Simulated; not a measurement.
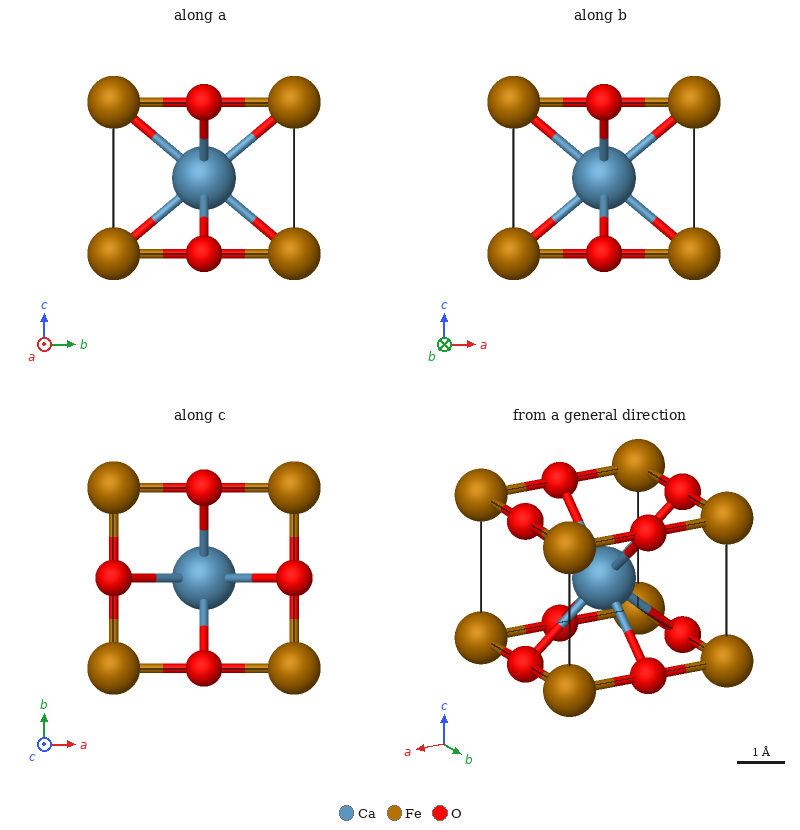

An orthographic ball-and-stick view of the structure, along the a axis, along the b axis, along the c axis and from a general direction. The parallelepiped is the conventional unit cell.

Lattice parameters: a = 3.841 Å, b = 3.841 Å, c = 3.225 Å, α = 90.00°, β = 90.00°, γ = 90.00°.

Question: Find the formula by counting the atoms in the cell.

Answer: CaFeO2. The cell holds 1 Ca, 1 Fe, 2 O, counting shared atoms by their share.

Question: State the space group and its number.

Answer: P4/mmm (No. 123), with Ca on 1d, Fe on 1a and O on 2f.

Question: Describe the environment of the Ca atoms.

Answer: Eight O in a distorted cubic arrangement at about 2.5 Å.

Question: What extended units do the bonds make?

Answer: With all bonds counted the structure is a three-dimensional framework. Leaving out the bonds to Ca, what remains is FeO2 layers parallel to (001).

Its origin is a structure as deposited in the Crystallography Open Database. Earlier steps of the study may have refined or changed the cell and positions. It was run through an electronic-structure code as a DFT input.

At this level of theory the cell isn't at rest (stretched, at -6 GPa), so its distances can differ from those at equilibrium, the more so the softer the solid.

Run time: the PBEsol single point behind this (4 atoms in its input) took 2.1 min (wall time) on one thread of Arm Neoverse V1. The command was `dft run input.yaml --threads 1 --pin off --max-ram 2560MiB --backend cpu --events-out ev --progress --plain --runs-dir out`. The host was shared, and the program was a development build.
